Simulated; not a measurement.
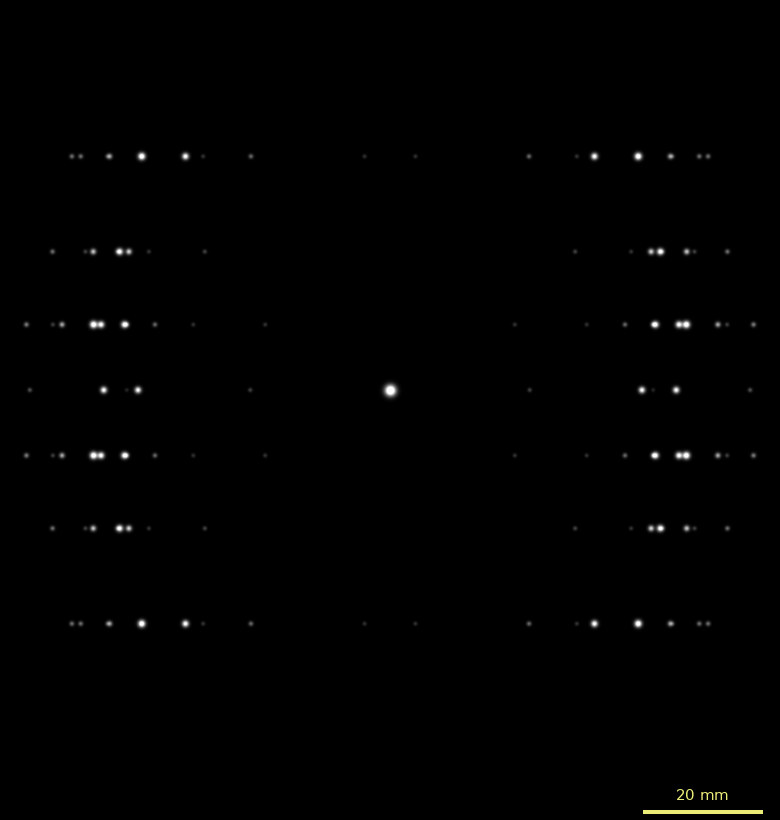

Simulated X-ray rotation photograph: Fe Kα radiation (λ = 1.9373 Å), cylindrical film of radius 57.3 mm unrolled, rotation axis vertical and normal to the beam, kinematic intensities without Lorentz or polarisation factors, the film spanning ±63° about the beam; spots down to d = 1.88 Å.

> What lattice repeat along the rotation axis do the layer lines give?

The first layer line lies 11.0 mm from the equator, so tan ν = 0.193, sin ν = 0.189 and the period is λ/sin ν = 10.25 Å. Further lines follow at 23.4, 39.5 mm.

The crystal is Ta, space group P4_2/mnm (No. 136), a = 10.247 Å, c = 5.335 Å. Structure: coordinates from a relaxation with the program, DFT PBE, scalar-relativistic, plane waves, PAW.

> About which axis was it rotated?

About [100] (or an equivalent direction), whose length in the conventional cell is 10.247 Å.

Timing: the PBE cell relaxation behind this (30 atoms in its input) took 6.6 min of wall time on 4 threads (processor not recorded). The program was a development build.
